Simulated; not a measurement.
# Energy of TiSi along a shift of atoms along one path

System: TiSi (P1, 2 atoms in the cell).
Method: DFT PBEsol, scalar-relativistic, plane waves, PAW, no spin polarisation.

The 6 runs differ only in the geometry, by a shift of atoms along one path in a fixed cell. The shift s is measured from run 4: Ti1 moves along the Cartesian direction (0.71, −0.71, 0.00). The structure derives from a Materials Project entry.

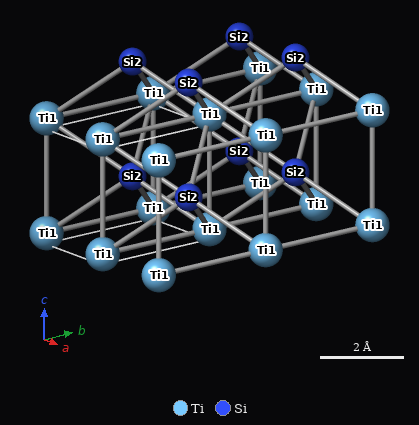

Figure 1. The structure of run 4 (ball-and-stick view of the cell of the calculation, repeated 2 × 2 × 2, seen slightly off an axis; atoms are numbered from 1 in the order of the input). An atom can appear more than once, as a periodic image.

**Input of run 4**
```yaml
crystal:
  lattice:
    - [3.798949, 0.0, 0.0]
    - [0.0, 1.806697, 2.139481]
    - [0.0, -1.806697, 2.139481]
  atoms:
    - { symbol: Ti, position: [0.0581663163, -0.0163172728, 0.1059892728] }
    - { symbol: Si, position: [0.5, 0.556664, 0.556664] }
basis:
  ecutwfc: 420
kpoints:
  mp_grid: { grid: [12, 18, 18] }
hamiltonian:
  xc: pbesol
scf:
  occupations: { method: gaussian, width: 0.15 }
output:
  forces: true
  stress: true
  eigenvalues: true
```

Command:
```bash
dft run input.yaml --threads 1 --pin off --max-ram 2560MiB --backend cpu --events-out ev --progress --plain --runs-dir out
```

Lattice vectors (Å) and fractional positions of run 4:
```
   3.798949    0.000000    0.000000
   0.000000    1.806697    2.139481
   0.000000   -1.806697    2.139481
Ti  0.058166 -0.016317  0.105989
Si  0.500000  0.556664  0.556664
```

Run 2 differs from it as follows:
```diff
-    - { symbol: Ti, position: [0.0581663163, -0.0163172728, 0.1059892728] }
+    - { symbol: Ti, position: [-0.046533053, 0.0937586183, -0.0040866183] }
```

**Results, with one run withheld**

```tsv
run	shift s of Ti1 (Å)	free energy per atom, from the lowest run given (meV)	pressure (GPa)	force along the path (eV/Å)
1	−0.8125	539.92	12.43	5.651
2	−0.5625	?	?	?
3	−0.1875	0.00	−3.47	−0.904
4	0.0000	161.99	1.77	−2.681
5	0.0625	258.16	4.66	−3.497
6	0.1250	382.26	8.20	−4.475
```

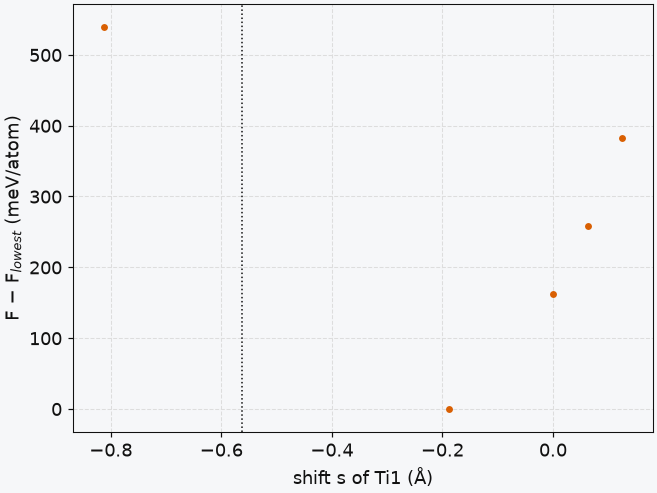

Figure 2. Free energy per atom of the runs given; the dotted line marks run 2.

Estimate the energy of run 2 from the others.

A cubic polynomial in the coordinate, fitted to the 5 runs given, misses them by at most 1.18 meV per atom. With x = s + 0.1625, it reads F = 10.769 + 489.51 x + 2547 x² + 832.97 x³ (meV per atom). At run 2 it gives 169.17 meV per atom, and the run itself gives 89.18. The slope of the fit gives a force −dF/ds of 2.297 eV/Å along the path (summed over the atoms that move), and the printed forces give 1.998 eV/Å. The fit has its minimum at s = −0.2636 Å.

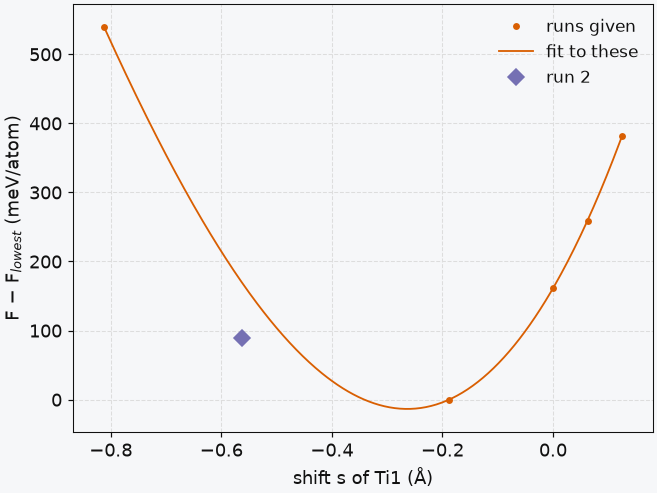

Figure 3. The fit and the withheld run.

**Output, shortened to warnings, some set-up lines, iterations and results (run 2)**
```
Basis set: ecut = 420 eV, 573 PW (Γ), exchange–correlation on 54×40×40 points (8 copies of the dense FFT grid, shifted against one another)
Symmetry: 1 space group operations
k-points: 1948 of 3888 (time reversal used)
Initial density: superposition of atomic densities (neutral atoms: chi_scale 0, normalization atom), corrected by the library's trained network
[...]
SCF iter   1: F=—  HF=-3096.389745 eV  |F-HF|=—  |Δ(HF+E_count)|=         —  Δρ=6.93e-3  dr2=1.04e-2  ethr=1.77e-3  ⟨swp⟩=5.0  Hψ=125400  notcnv=0
SCF iter   2: F=—  HF=-3096.387360 eV  |F-HF|=—  |Δ(HF+E_count)|=   2.38e-3  Δρ=3.44e-3  dr2=2.70e-3  ethr=6.50e-5  ⟨swp⟩=1.0  Hψ=39007  notcnv=0
SCF iter   3: F=—  HF=-3096.386790 eV  |F-HF|=—  |Δ(HF+E_count)|=   5.70e-4  Δρ=4.52e-4  dr2=1.17e-4  ethr=1.69e-5  ⟨swp⟩=2.8  Hψ=37950  notcnv=0
SCF iter   4: F=—  HF=-3096.386760 eV  |F-HF|=—  |Δ(HF+E_count)|=   3.01e-5  Δρ=1.86e-4  dr2=2.00e-5  ethr=7.29e-7  ⟨swp⟩=2.1  Hψ=34063  notcnv=0
SCF iter   5: F=—  HF=-3096.386729 eV  |F-HF|=—  |Δ(HF+E_count)|=   3.09e-5  Δρ=8.25e-5  dr2=3.54e-6  ethr=1.25e-7  ⟨swp⟩=2.1  Hψ=28869  notcnv=0
SCF iter   6: F=—  HF=-3096.386728 eV  |F-HF|=—  |Δ(HF+E_count)|=   1.05e-6  Δρ=2.03e-5  dr2=2.20e-7  ethr=2.21e-8  ⟨swp⟩=2.1  Hψ=29699  notcnv=0
SCF iter   7: F=-3096.386728 eV  HF=-3096.386728 eV  |F-HF|=1.40e-9  |Δ(HF+E_count)|=   5.98e-8  Δρ=2.26e-6  dr2=2.27e-9  ethr=6.25e-10  ⟨swp⟩=4.0  Hψ=71132  notcnv=0
SCF 1 converged in 7 iterations: F = -3096.386728 eV  dr2 = 2.27e-9
SCF converged after 7 iterations
Free energy (F): -3096.386728 eV
Harris-Foulkes:  -3096.386728 eV  (|F-HF|=1.40e-9)
Internal energy: -3096.375226 eV  (E = F + TS)
E sigma→0 (E₀):  -3096.380977 eV
Entropy (-TS):   -0.011502 eV (-5.751 meV/atom)
Fermi energy:    13.154606 eV
--- Per-component energies (eV) ---
  E_band       = -130.062420
  E_kinetic    = 317.146179
  E_local      = -969.331488  (includes V_loc(G=0)·N_el)
  E_nonlocal   = 35.530664
  E_hartree    = 415.894497
  E_xc         = -153.697667
  E_vxc        = -171.387739  (∫ρ·V_xc dr)
  E_paw        = -1521.895311  (= ΣΔE_a)
  E_vpaw       = -173.808771  (= ΣTr[D̂ρ^β])
  E_aug_tail   = 0.000124  (compensation charges beyond the density's cutoff)
  E_ewald      = -1220.193170
  E_core_change = 0.170945  (= ΣΔE_core)
  E_smearing   = -0.011502  (= −TS)
  E_closure    = 0.000000  (closes the sum)
  Σ components = -3096.386728   (vs F -3096.386728, Δ=0.00e0)
--- Forces (eV/Å), atoms counted from 1 ---
  atom   1  Ti     1.57044438    -1.25474966     0.04303371
  atom   2  Si    -1.57047807     1.25474262    -0.04303397
  max |Σ_I F_I| component: 3.37e-5 eV/Å
--- Stress (GPa, compression-positive) ---
        1.959128      -5.111185       0.629975
       -5.111185       0.577998       0.119742
        0.629975       0.119742      -4.099676
  P = ⅓ Tr σ = -0.5208 GPa (-5.208 kbar)
```

Run times: 6 timed runs behind this (PBEsol single point; inputs of 2 atoms) took 60 to 64 s of wall time each (median 64 s), on one thread of AMD EPYC 7R43 (Zen 3). The hosts were shared, so the times are rough. The program was a development build.
